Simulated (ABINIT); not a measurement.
## Optical-spectrum calculation of HfO2 (part 2 of 2)

Continued. System: HfO2 (3 atoms in the cell). Method: Kohn-Sham DFT of a periodic cell, PBE, PseudoDojo NC SR PBE v0.4.1 standard, no spin polarisation (ABINIT 10.8.3); cutoff 952.4 eV, 6×6×6 k-mesh, fixed occupations. The structure derives from an entry of the Crystallography Open Database.

### What the program printed, continued
```
 Mean square residual over all n,k,spin=   12.789E-16; max=  36.476E-14
 reduced coordinates (array xred) for    3 atoms
       0.000000000000      0.000000000000      0.000000000000
       0.750000000000      0.750000000000      0.750000000000
       0.250000000000      0.250000000000      0.250000000000
 rms dE/dt=  5.9211E-27; max dE/dt=  8.6165E-27; dE/dt below (all hartree)
    1       0.000000000000      0.000000000000      0.000000000000
    2      -0.000000000000      0.000000000000      0.000000000000
    3       0.000000000000     -0.000000000000     -0.000000000000

 cartesian coordinates (angstrom) at end:
    1      0.00000000000000     0.00000000000000     0.00000000000000
    2      3.83625000000000     3.83625000000000     3.83625000000000
    3      1.27875000000000     1.27875000000000     1.27875000000000

 cartesian forces (hartree/bohr) at end:
    1      0.00000000000000    -0.00000000000000    -0.00000000000000
    2     -0.00000000000000     0.00000000000000     0.00000000000000
    3      0.00000000000000    -0.00000000000000    -0.00000000000000
 frms,max,avg= 1.2069946E-27 2.0799907E-27   0.000E+00  0.000E+00  0.000E+00 h/b

 cartesian forces (eV/Angstrom) at end:
    1      0.00000000000000    -0.00000000000000    -0.00000000000000
    2     -0.00000000000000     0.00000000000000     0.00000000000000
    3      0.00000000000000    -0.00000000000000    -0.00000000000000
 frms,max,avg= 6.2066158E-26 1.0695742E-25   0.000E+00  0.000E+00  0.000E+00 e/A
 length scales=  1.889726125908  1.889726125908  1.889726125908 bohr
              =  1.000000000000  1.000000000000  1.000000000000 angstroms
 Fermi (or HOMO) energy (hartree) =   0.28075   Average Vxc (hartree)=  -0.44130
 Eigenvalues (hartree) for nkpt=  28  k points:
 kpt#   1, nband= 12, wtk=  0.02778, kpt= -0.0833 -0.1667  0.0000 (reduced coord)
  -1.96489   -0.80898   -0.80650   -0.80640   -0.38192   -0.29536    0.10386    0.10442
   0.12206    0.21990    0.25928    0.26110
 prteigrs : prtvol=0 or 1, do not print more k-points.

--- !EnergyTerms
iteration_state     : {dtset: 1, }
comment             : Components of total free energy in Hartree
kinetic             :  3.66001497381080E+01
hartree             :  1.40556557716454E+01
xc                  : -2.26940391403966E+01
Ewald energy        : -6.72333630699203E+01
psp_core            :  3.64986951665651E+00
local_psp           : -5.16430178581113E+01
non_local_psp       : -2.43909934949808E+00
total_energy        : -8.97038443915165E+01
total_energy_eV     : -2.44096595748693E+03
band_energy         : -7.94603093179910E+00
...

 Cartesian components of stress tensor (hartree/bohr^3)
  sigma(1 1)=  2.15482554E-04  sigma(3 2)=  0.00000000E+00
  sigma(2 2)=  2.15482554E-04  sigma(3 1)=  0.00000000E+00
  sigma(3 3)=  2.15482554E-04  sigma(2 1)=  0.00000000E+00

-Cartesian components of stress tensor (GPa)         [Pressure= -6.3397E+00 GPa]
- sigma(1 1)=  6.33971560E+00  sigma(3 2)=  0.00000000E+00
- sigma(2 2)=  6.33971560E+00  sigma(3 1)=  0.00000000E+00
- sigma(3 3)=  6.33971560E+00  sigma(2 1)=  0.00000000E+00

================================================================================
== DATASET  2 ==================================================================

--- !DatasetInfo
iteration_state: {dtset: 2, }
dimensions: {natom: 3, nkpt: 28, mband: 22, nsppol: 1, nspinor: 1, nspden: 1, mpw: 2244, }
cutoff_energies: {ecut:  35.0, pawecutdg:  -1.0, }
electrons: {nelect:   2.40000000E+01, charge:   0.00000000E+00, occopt:   1.00000000E+00, tsmear:   1.00000000E-02, }
meta: {optdriver: 0, ionmov: 0, optcell: 0, iscf: -2, paral_kgb: 0, }
...

 mkfilename : getden/=0, take file _DEN from output of DATASET   1.

 Exchange-correlation functional for the present dataset will be:
  GGA: Perdew-Burke-Ernzerhof functional - ixc=11
  J.P.Perdew, K.Burke, M.Ernzerhof, PRL 77, 3865 (1996)

 Real(R)+Recip(G) space primitive vectors, cartesian coordinates (Bohr,Bohr^-1):
 R(1)=  0.0000000  4.8329746  4.8329746  G(1)= -0.1034560  0.1034560  0.1034560
 R(2)=  4.8329746  0.0000000  4.8329746  G(2)=  0.1034560 -0.1034560  0.1034560
 R(3)=  4.8329746  4.8329746  0.0000000  G(3)=  0.1034560  0.1034560 -0.1034560
 Unit cell volume ucvol=  2.2577379E+02 bohr^3
 Angles (23,13,12)=  6.00000000E+01  6.00000000E+01  6.00000000E+01 degrees

 getcut: wavevector=  0.0000  0.0000  0.0000  ngfft=  40  40  40
         ecut(hartree)=     35.000   => boxcut(ratio)=   2.19751
--------------------------------------------------------------------------------

================================================================================
 Non-SCF case, kpt    1 ( -0.08333 -0.16667  0.00000), residuals and eigenvalues=
  4.16E-13  2.32E-13  1.82E-13  2.93E-13  7.79E-13  7.92E-13  6.04E-13  7.52E-13
  9.07E-14  2.67E-13  9.56E-13  2.33E-13  5.87E-13  1.96E-13  1.51E-13  5.58E-13
  4.57E-13  4.69E-13  4.47E-13  5.89E-13  2.84E-13  8.14E-06
 -1.9649E+00 -8.0898E-01 -8.0650E-01 -8.0640E-01 -3.8192E-01 -2.9536E-01
  1.0386E-01  1.0442E-01  1.2206E-01  2.1990E-01  2.5928E-01  2.6110E-01
  4.3894E-01  4.4575E-01  5.2845E-01  6.2812E-01  6.3609E-01  6.4687E-01
  7.7381E-01  8.2859E-01  8.2954E-01  1.1103E+00
 prteigrs : prtvol=0 or 1, do not print more k-points.

--- !ResultsGS
iteration_state: {dtset: 2, }
comment   : Summary of ground state results
lattice_vectors:
- [  0.0000000,   4.8329746,   4.8329746, ]
- [  4.8329746,   0.0000000,   4.8329746, ]
- [  4.8329746,   4.8329746,   0.0000000, ]
lattice_lengths: [   6.83486,    6.83486,    6.83486, ]
lattice_angles: [ 60.000,  60.000,  60.000, ] # degrees, (23, 13, 12)
lattice_volume:   2.2577379E+02
convergence: {deltae:  0.000E+00, res2:  0.000E+00, residm:  9.978E-13, diffor:  0.000E+00, }
etotal    :  -8.97038444E+01
entropy   :   0.00000000E+00
fermie    :   2.80750331E-01
cartesian_stress_tensor: null
pressure_GPa: null
xred      :
- [  0.0000E+00,   0.0000E+00,   0.0000E+00, Hf]
- [  7.5000E-01,   7.5000E-01,   7.5000E-01,  O]
- [  2.5000E-01,   2.5000E-01,   2.5000E-01,  O]
cartesian_forces: null
force_length_stats: {min: null, max: null, mean: null, }
...

 Integrated electronic density in atomic spheres:
 ------------------------------------------------
 Atom  Sphere_radius  Integrated_density
    1        2.00000          8.27406107
    2        2.00000          6.34109021
    3        2.00000          6.34109021
================================================================================

 ----iterations are completed or convergence reached----

 Mean square residual over all n,k,spin=   45.575E-14; max=  99.777E-14
 reduced coordinates (array xred) for    3 atoms
       0.000000000000      0.000000000000      0.000000000000
       0.750000000000      0.750000000000      0.750000000000
       0.250000000000      0.250000000000      0.250000000000

 cartesian coordinates (angstrom) at end:
    1      0.00000000000000     0.00000000000000     0.00000000000000
    2      3.83625000000000     3.83625000000000     3.83625000000000
    3      1.27875000000000     1.27875000000000     1.27875000000000
 length scales=  1.889726125908  1.889726125908  1.889726125908 bohr
              =  1.000000000000  1.000000000000  1.000000000000 angstroms
 Eigenvalues (hartree) for nkpt=  28  k points:
 kpt#   1, nband= 22, wtk=  0.02778, kpt= -0.0833 -0.1667  0.0000 (reduced coord)
  -1.96489   -0.80898   -0.80650   -0.80640   -0.38192   -0.29536    0.10386    0.10442
   0.12206    0.21990    0.25928    0.26110    0.43894    0.44575    0.52845    0.62812
   0.63609    0.64687    0.77381    0.82859    0.82954    1.11031
 prteigrs : prtvol=0 or 1, do not print more k-points.

================================================================================
== DATASET  3 ==================================================================

--- !DatasetInfo
iteration_state: {dtset: 3, }
dimensions: {natom: 3, nkpt: 28, mband: 18, nsppol: 1, nspinor: 1, nspden: 1, mpw: 2244, }
cutoff_energies: {ecut:  35.0, pawecutdg:  -1.0, }
electrons: {nelect:   2.40000000E+01, charge:   0.00000000E+00, occopt:   1.00000000E+00, tsmear:   1.00000000E-02, }
meta: {optdriver: 8, wfk_task: 7, }
...

 mkfilename : getwfk/=0, take file _WFK from output of DATASET   2.

 Exchange-correlation functional for the present dataset will be:
  GGA: Perdew-Burke-Ernzerhof functional - ixc=11
  J.P.Perdew, K.Burke, M.Ernzerhof, PRL 77, 3865 (1996)

--------------------------------------------------------------------------------

 Computation of velocity matrix elements (DDK)

 Parameters extracted from the Abinit header:
    ecut:     35.0
    nkpt:    864
    mband:   22
    nsppol:  1
    nspinor: 1
    useylm:  0
    inclvkb: 2
    bmin: 1, bmax: 22
    Computing diagonal and off-diagonal matrix elements
    Between band index bmin: 1, bmax: 22

== END DATASET(S) ==============================================================
================================================================================

 -outvars: echo values of variables after computation  --------
            acell      1.8897261259E+00  1.8897261259E+00  1.8897261259E+00 Bohr
           etotal1    -8.9703844392E+01
           etotal3     0.0000000000E+00
            fcart1     1.4857076449E-28 -1.4857076449E-28 -1.4857076449E-28
                      -2.0799907028E-27  2.9714152898E-28  1.6342784094E-27
                       1.9314199384E-27 -1.4857076449E-28 -1.4857076449E-27
            fcart3     0.0000000000E+00  0.0000000000E+00  0.0000000000E+00
                       0.0000000000E+00  0.0000000000E+00  0.0000000000E+00
                       0.0000000000E+00  0.0000000000E+00  0.0000000000E+00
            rprim      0.0000000000E+00  2.5575000000E+00  2.5575000000E+00
                       2.5575000000E+00  0.0000000000E+00  2.5575000000E+00
                       2.5575000000E+00  2.5575000000E+00  0.0000000000E+00
           strten1     2.1548255359E-04  2.1548255359E-04  2.1548255359E-04
                       0.0000000000E+00  0.0000000000E+00  0.0000000000E+00
           strten3     0.0000000000E+00  0.0000000000E+00  0.0000000000E+00
                       0.0000000000E+00  0.0000000000E+00  0.0000000000E+00
           xangst      0.0000000000E+00  0.0000000000E+00  0.0000000000E+00
                       3.8362500000E+00  3.8362500000E+00  3.8362500000E+00
                       1.2787500000E+00  1.2787500000E+00  1.2787500000E+00
             xred      0.0000000000E+00  0.0000000000E+00  0.0000000000E+00
                       7.5000000000E-01  7.5000000000E-01  7.5000000000E-01
                       2.5000000000E-01  2.5000000000E-01  2.5000000000E-01
 Calculation completed.
```

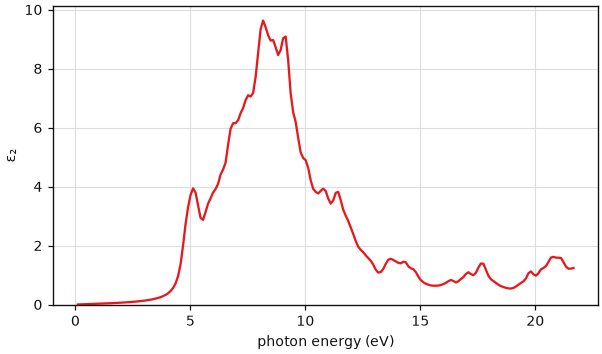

Imaginary part of the dielectric function (first component that the program prints). The highest peak, 9.6, lies at 8.16 eV.

This output came from the following input.

### Input file
```
# Datasets
ndtset 3

# Pseudopotentials
pp_dirpath "./"
pseudos "Hf.upf, O.upf"

# Structure
acell 3*1.0 Angstrom
rprim
     0.0000000000     2.5575000000     2.5575000000
     2.5575000000     0.0000000000     2.5575000000
     2.5575000000     2.5575000000     0.0000000000
ntypat 2
znucl 72 8
natom 3
typat 1 2 2
xred
            0.0            0.0            0.0
            3/4            3/4            3/4
            1/4            1/4            1/4

# Plane-wave basis
ecut 35.0

# k points
ngkpt 6 6 6
nshiftk 4
shiftk
     0.5000000000     0.5000000000     0.5000000000
     0.5000000000     0.0000000000     0.0000000000
     0.0000000000     0.5000000000     0.0000000000
     0.0000000000     0.0000000000     0.5000000000
istwfk *1

# Exchange and correlation
ixc 11

# Bands and occupations
occopt 1

# SCF cycle
nstep 80
diemac 6.0

# Output
iomode 3
prteig 0
prtebands 0

# Dataset 1: ground state
nband1 12
tolvrs1 1.0e-12
prtden1 1
prtwf1 0
kptopt1 1

# Dataset 2: empty bands at fixed density
iscf2 -2
getden2 1
nband2 22
nbdbuf2 4
tolwfr2 1.0e-12
nstep2 120
prtden2 0
kptopt2 1

# Dataset 3: wave functions and velocity matrix elements in the full zone
optdriver3 8
wfk_task3 "wfk_optics_fullbz"
getwfk3 2
nband3 18
kptopt3 1
prtevk3 1
inclvkb3 2
```

### File optic.abi
```
&FILES
 ddkfile_1 = 'runo_DS3_1_EVK.nc',
 ddkfile_2 = 'runo_DS3_2_EVK.nc',
 ddkfile_3 = 'runo_DS3_3_EVK.nc',
 wfkfile = 'runo_DS3_WFK.nc'
/
&PARAMETERS
 broadening = 0.007350,
 domega = 0.002,
 maxomega = 0.8,
 scissor = 0.000000,
 tolerance = 0.002
/
&COMPUTATIONS
 num_lin_comp = 1,
 lin_comp = 11,
 num_nonlin_comp = 0
/
```

Launched with:
```bash
abinit run.abi > log 2>&1
optic optic.abi > optic.log 2>&1
```

### Results in brief

| quantity | value |
| --- | --- |
| outcome | converged |
| space group (tolerance 0.01 Å) | Fm-3m (225) |
| electrons treated | 24 |
| free energy | −2440.9660 eV |
| Fermi energy of the self-consistent step | 7.640 eV |
| pressure | −6.34 GPa |
| largest force (length of the vector) | under 0.001 eV/Å |
| hardware | 1 thread of Arm Neoverse V1, 24 GiB of memory available, shared host |

### Remarks

Points of doubt noted for this run: cutoff too low for stress. Spin–orbit coupling is left out, which matters for Hf. The cell is under a tension of 6.3 GPa at this level, so it is not at its volume of zero pressure.
